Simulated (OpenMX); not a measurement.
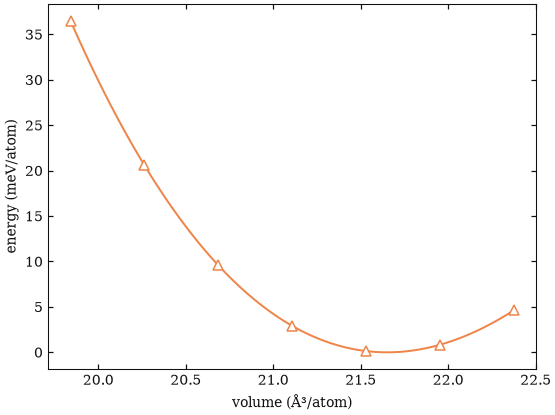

Plotted: energy against volume for GeAs, space group I4mm (No. 107).

Cell as given: a = 4.018 Å, b = 4.018 Å, c = 4.018 Å, α = 124.64°, β = 124.64°, γ = 82.14°; 2 atoms.

How it was computed, with OpenMX 3.8.5: DFT in numerical atomic orbitals with pseudopotentials, no spin polarisation; energies at scaled volumes of the given cell, shape and fractions fixed, counted from the fit's minimum, third-order Birch-Murnaghan fit. Level: PBE.

```json
{"setting": "k mesh", "value": "11×11×11"}
{"setting": "occupations", "value": "Fermi–Dirac"}
{"setting": "smearing width", "value": "0.05 eV"}
{"setting": "potentials", "value": "OpenMX 2013 PBE set"}
{"setting": "program settings", "value": "basis standard, basis files As As7.0-s3p2d2, basis files Ge Ge7.0-s3p2d2, grid cutoff 6802.85 eV, grid points 42-42-36"}
```

The numbers behind the figure:

```tsv
volume (Å³/atom)	energy (meV/atom)
19.84	36.49
20.26	20.59
20.69	9.58
21.11	2.94
21.53	0.13
21.95	0.83
22.37	4.62
```

Note: few d functions beyond semicore; the atomic fractions, and in a volume scan the shape, are frozen while scaling, which makes layered, chain and framework solids too stiff.

Timing: 7 of the runs behind this (PBE single point; inputs of 2 atoms) needed 71 to 85 s of wall time each (median 81 s), on one thread of Arm Neoverse V2. Launch command: `openmx GeAs.dat -nt 1 > GeAs.std`. The hosts were shared, so the times are rough.
